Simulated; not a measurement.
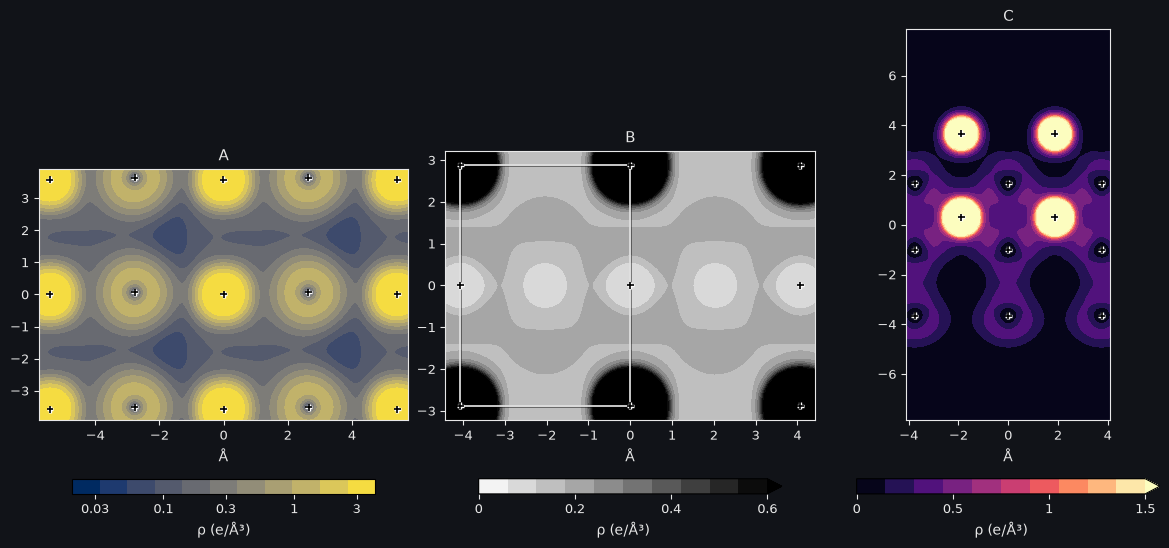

The valence electron density of 3 systems, each on a plane through atoms (crosses mark nuclei in the plane).

Computed with an electronic-structure code, DFT PBEsol, scalar-relativistic, plane waves, PAW.

System 1: Co₃Si₆F (slab), the (010) plane of the calculation cell, a cut from vacuum to vacuum. Computed without spin polarisation.

System 2: ScAl₃, the (110) plane of the conventional cell. Space group Pm-3m; a structure from a database of computed crystals, not necessarily the ambient phase.

System 3: ZrS, the (110) plane of the conventional cell. Space group C2/m.

```xyz
8
Lattice="0.0020 0.0000 5.0555 0.0000 5.0556 0.0000 -5.4087 0.0000 -0.0020" Properties=species:S:1:pos:R:3 pbc="T T T"
Zr   -1.6680    2.5278    3.7408
Zr   -1.6690    0.0000    1.2130
Zr   -3.7377    5.0554    3.8403
Zr   -3.7387    2.5276    1.3126
S    -4.3150    2.5276    3.8323
S    -4.3160    5.0554    1.3045
S    -1.0908    0.0000    3.7488
S    -1.0917    2.5278    1.2211
```

> Match each panel to its system.

Panel A is system 3, ZrS: the plane holds Zr and S. Zr–S (2.65 Å): ρ is about 0.31 e/Å³ halfway. Panel B is system 2, ScAl₃: the plane holds Sc and Al. Sc–Al (2.88 Å): the density is about 0.18 e/Å³ at the midpoint. Panel C is system 1, Co₃Si₆F: the plane holds Si, Co and F. Co–Si (2.29 Å): the density is about 0.52 e/Å³ at the midpoint.

Wall-clock times: PBEsol single point (4 atoms), 4.9 s on one thread of Arm Neoverse V2; PBEsol relaxation (10 atoms), 97 s on 2 threads of Intel Xeon 6975P-C (Granite Rapids); PBEsol cell relaxation (4 atoms), 4.8 min on 2 threads of Arm Neoverse V2. Each time covers all that its run computed. The hosts were shared, and the program was a development build.
